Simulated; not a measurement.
## A series of single points on AgF

System: AgF (Fm-3m, 4 atoms in the cell).
Method: DFT PBE+D3(BJ), scalar-relativistic, plane waves, PAW, no spin polarisation.

The 7 runs differ only in the geometry, by a strain of the cell at fixed fractional positions. Against run 4, the strain is εzz = η. The structure derives from an entry of the Crystallography Open Database.

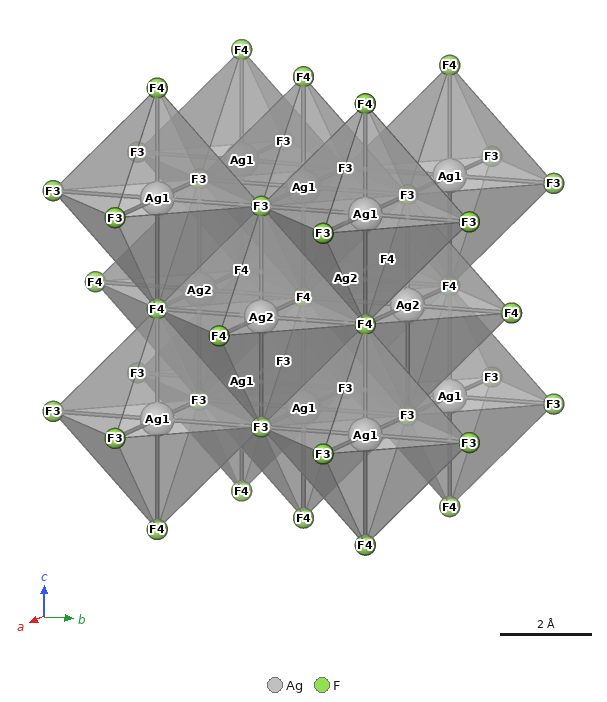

Figure 1. The structure of run 4 (polyhedral view of the cell 2 times as large as that of the calculation, set on its symmetry axes, seen slightly off an axis; polyhedra are completed across the faces of the cell; atoms are numbered from 1 in the order of the input).

### Input of run 4
```yaml
crystal:
  lattice:
    - [2.4798498195, 2.4798498195, 0.0]
    - [-2.4798498195, 2.4798498195, 0.0]
    - [0.0, 0.0, 4.9596996391]
  atoms:
    - { symbol: Ag, position: [0.0, 0.0, 0.0] }
    - { symbol: Ag, position: [0.5, 0.5, 0.5] }
    - { symbol: F, position: [0.5, 0.5, 0.0] }
    - { symbol: F, position: [0.0, 0.0, 0.5] }
basis:
  ecutwfc: 420
kpoints:
  mp_grid: { grid: [12, 12, 8] }
hamiltonian:
  xc: pbe
  dispersion: d3bj
scf:
  occupations: { method: gaussian, width: 0.1 }
output:
  forces: true
  stress: true
  eigenvalues: true
```

Lattice vectors (Å) and fractional positions of run 4:
```
   2.479850    2.479850    0.000000
  -2.479850    2.479850    0.000000
   0.000000    0.000000    4.959700
Ag  0.000000  0.000000  0.000000
Ag  0.500000  0.500000  0.500000
F   0.500000  0.500000  0.000000
F   0.000000  0.000000  0.500000
```

Run 5 differs from it as follows:
```diff
-    - [0.0, 0.0, 4.9596996391]
+    - [0.0, 0.0, 5.0092966355]
```

### Results, with one run withheld

```tsv
run	strain parameter η (%)	free energy per atom, from the lowest run given (meV)	pressure (GPa)
1	−3.0000	3.88	2.24
2	−2.0000	1.61	1.42
3	−1.0000	0.37	0.66
4	0.0000	0.00	−0.02
5	1.0000	?	?
6	2.0000	1.40	−1.22
7	3.0000	3.06	−1.74
```

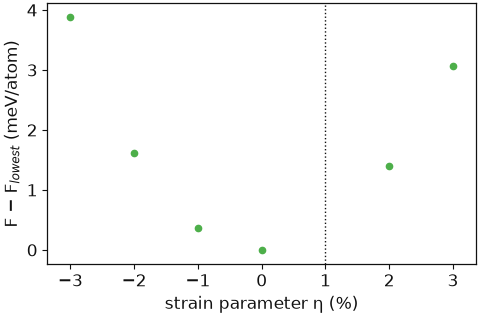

Figure 2. Free energy per atom of the runs given; the dotted line marks run 5.

What should run 5 give?

A cubic polynomial in the coordinate, fitted to the 6 runs given, misses them by at most 0.02 meV per atom. With x = η + 0.1667, it reads F = −0.013148 − 0.11635 x + 0.3953 x² − 0.016739 x³ (meV per atom). At run 5 it gives 0.36 meV per atom, and the run itself gives 0.37. The fit has its minimum at η = −0.0181 %.

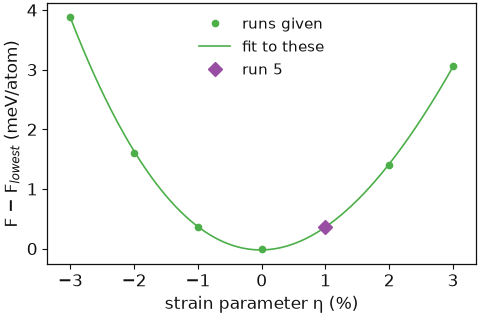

Figure 3. The fit and the withheld run.

### Output, shortened to warnings, some set-up lines, iterations and results (run 5)
```
Basis set: ecut = 420 eV, 1213 PW (Γ), exchange–correlation on 48×48×72 points (8 copies of the dense FFT grid, shifted against one another)
Symmetry: 32 space group operations
k-points: 140 of 1152
Initial density: superposition of atomic densities (neutral atoms: chi_scale 0, normalization atom), corrected by the library's trained network
[...]
SCF iter   1: F=—  HF=-16796.948067 eV  |F-HF|=—  |Δ(HF+E_count)|=         —  Δρ=2.80e-3  dr2=4.66e-3  ethr=1.77e-3  ⟨swp⟩=5.3  Hψ=15509  notcnv=0  defer=21
SCF iter   2: F=—  HF=-16796.949276 eV  |F-HF|=—  |Δ(HF+E_count)|=   1.21e-3  Δρ=1.85e-3  dr2=1.04e-3  ethr=8.96e-6  ⟨swp⟩=2.0  Hψ=8061  notcnv=0  defer=32
SCF iter   3: F=—  HF=-16796.949090 eV  |F-HF|=—  |Δ(HF+E_count)|=   1.86e-4  Δρ=7.72e-4  dr2=2.57e-4  ethr=1.99e-6  ⟨swp⟩=2.0  Hψ=6758  notcnv=0  defer=1
SCF iter   4: F=—  HF=-16796.949023 eV  |F-HF|=—  |Δ(HF+E_count)|=   6.69e-5  Δρ=1.34e-4  dr2=7.83e-6  ethr=4.95e-7  ⟨swp⟩=2.1  Hψ=6594  notcnv=0  defer=1
SCF iter   5: F=—  HF=-16796.949309 eV  |F-HF|=—  |Δ(HF+E_count)|=   2.86e-4  Δρ=2.78e-5  dr2=2.66e-7  ethr=1.50e-8  ⟨swp⟩=2.0  Hψ=6751  notcnv=0  defer=1
SCF iter   6: F=-16796.949310 eV  HF=-16796.949310 eV  |F-HF|=1.60e-9  |Δ(HF+E_count)|=   9.18e-8  Δρ=1.75e-6  dr2=7.92e-10  ethr=1.92e-10  ⟨swp⟩=6.4  Hψ=17532  notcnv=0
SCF 1 converged in 6 iterations: F = -16796.949310 eV  dr2 = 7.92e-10
SCF converged after 6 iterations
Free energy (F): -16796.949310 eV
Harris-Foulkes:  -16796.949310 eV  (|F-HF|=1.60e-9)
Internal energy: -16796.945096 eV  (E = F + TS)
E sigma→0 (E₀):  -16796.947203 eV
Entropy (-TS):   -0.004213 eV (-1.053 meV/atom)
Fermi energy:    8.762875 eV
--- Per-component energies (eV) ---
  E_band       = -694.424054
  E_kinetic    = 1467.939115
  E_local      = -6285.958016  (includes V_loc(G=0)·N_el)
  E_nonlocal   = 316.589754
  E_hartree    = 2720.550303
  E_xc         = -524.359701
  E_vxc        = -667.407188  (∫ρ·V_xc dr)
  E_paw        = -8212.522726  (= ΣΔE_a)
  E_vpaw       = -966.693780  (= ΣTr[D̂ρ^β])
  E_aug_tail   = 0.004636  (compensation charges beyond the density's cutoff)
  E_ewald      = -6278.238118
  E_disp       = -0.950343  (pairwise vdW)
  E_smearing   = -0.004213  (= −TS)
  E_closure    = -0.000000  (closes the sum)
  Σ components = -16796.949310   (vs F -16796.949310, Δ=0.00e0)
--- Forces (eV/Å), atoms counted from 1 ---
  atom   1  Ag     0.00000000    -0.00000000     0.00000000
  atom   2  Ag    -0.00000000    -0.00000000    -0.00000000
  atom   3  F      0.00000000    -0.00000000     0.00000000
  atom   4  F     -0.00000000    -0.00000000     0.00000000
  max |Σ_I F_I| component: 7.31e-29 eV/Å
--- Stress (GPa, compression-positive) ---
       -0.594357       0.000000       0.000000
       -0.000000      -0.594357       0.000000
        0.000000       0.000000      -0.747132
  P = ⅓ Tr σ = -0.6453 GPa (-6.453 kbar)
```

Cost: 7 timed runs behind this (PBE+D3(BJ) single point; inputs of 4 atoms) took 6.5 to 8.9 s of wall time each (median 6.8 s), on one thread (processor not recorded). The program was a development build.
